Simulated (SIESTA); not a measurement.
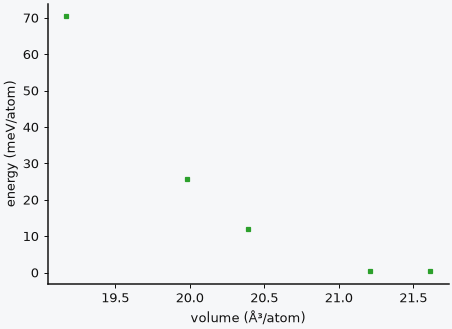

The figure shows the energy against volume for ScAs, space group Fm-3m (No. 225).

Cell as given: a = 3.864 Å, b = 3.864 Å, c = 3.864 Å, α = 60.00°, β = 60.00°, γ = 60.00°; 2 atoms.

How it was computed, with SIESTA 5.4.2: DFT in numerical atomic orbitals with pseudopotentials, no spin polarisation; energies at scaled volumes of the given cell, shape and fractions fixed, counted from the fit's minimum, third-order Birch-Murnaghan fit. Level: RPBE.

k mesh 8×8×8; occupations Fermi–Dirac; smearing width 0.05 eV; potentials PseudoDojo 0.4 standard, converted to PSML; program settings basis DZP, mesh cutoff 800 Ry.

The points at volume 19.58 Å³/atom and 20.80 Å³/atom are left out of the plot. What values does the calculation give there?

```tsv
volume (Å³/atom)	energy (meV/atom)
19.58	45.00
20.80	4.44
```

Time and hardware: the RPBE equation of state behind this (2 atoms in its input) took 7.7 min on one thread of AMD EPYC 7R43 (Zen 3). The host was shared with other jobs, which can slow a run.
